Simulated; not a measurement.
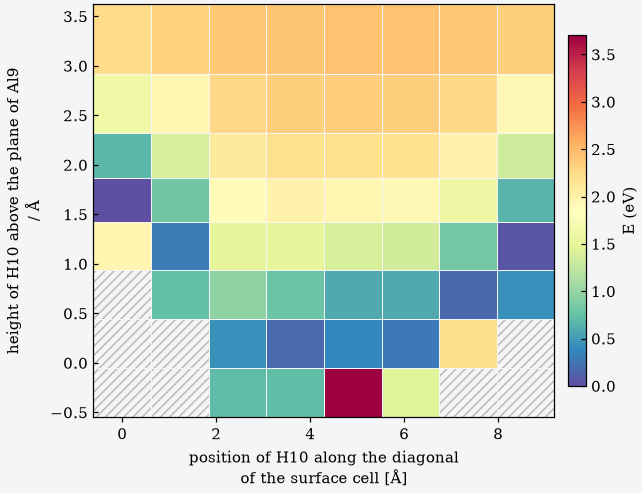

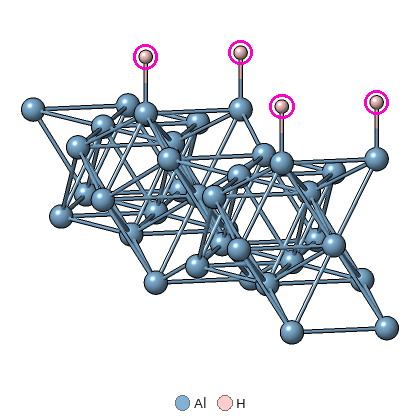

Energy landscape of H on an Al(101) slab cut from the P6_3/mmc phase, its upper half relaxed before the scan (9 atoms of substrate and one adsorbate in a 1 × 1 cell). 
- H is moved along a line over the surface and along the normal, above a rigid substrate.
- The first coordinate is: position of H10 along the diagonal of the surface cell, from above Al9; the second: height of H10 above the plane of Al9.
- The scan uses an 8 × 8 grid. At 8 points there is no value (left out of the scan, as a rule where atoms come close).
- Points are written as (first, second).
- Energies: eV, counted from the lowest grid point.
- The runs have no spin polarisation, so an open-shell adsorbate far from the surface lies too high.
- Theory: DFT PBE, scalar-relativistic, plane waves, PAW. Settings: cutoff 420 eV, k-mesh 9×3×1, gaussian smearing 0.1 eV, no spin polarisation.

In the figure: one coloured cell a grid point, hatched blanks where no value was computed. The second picture is the structure at the lowest point; rings mark the moved atoms.

### Where are the lowest and the highest points?

The lowest grid point is at (0.00 Å, 1.67 Å) [nearest 1 Al at 1.67 Å]. Other grid points that lie below all their computed neighbours, which need not make them true minima: (3.68 Å, 0.19 Å) [nearest 1 Al at 1.73 Å] (0.18 eV higher). The highest grid point, (4.90 Å, −0.30 Å) [nearest 1 Al at 1.11 Å], lies 3.70 eV above the lowest.

The values on the grid:

| second ↓, first → | 0.00 | 1.23 | 2.45 | 3.68 | 4.90 | 6.13 | 7.36 | 8.58 |
| --- | --- | --- | --- | --- | --- | --- | --- | --- |
| 3.27 | 2.25 | 2.32 | 2.40 | 2.43 | 2.43 | 2.43 | 2.41 | 2.34 |
| 2.57 | 1.61 | 1.96 | 2.27 | 2.34 | 2.35 | 2.34 | 2.26 | 1.93 |
| 2.07 | 0.67 | 1.40 | 2.10 | 2.20 | 2.20 | 2.18 | 1.99 | 1.34 |
| 1.67 | 0.00 | 0.80 | 1.90 | 1.99 | 1.96 | 1.92 | 1.60 | 0.66 |
| 1.18 | 1.98 | 0.30 | 1.50 | 1.51 | 1.39 | 1.36 | 0.82 | 0.05 |
| 0.69 | – | 0.73 | 0.96 | 0.78 | 0.59 | 0.59 | 0.17 | 0.42 |
| 0.19 | – | – | 0.43 | 0.18 | 0.38 | 0.28 | 2.22 | – |
| −0.30 | – | – | 0.70 | 0.71 | 3.70 | 1.45 | – | – |

Time for the 56 points that were run: 10 min on 1 thread of Intel(R) Xeon(R) 6975P-C (Granite Rapids), on a shared host.
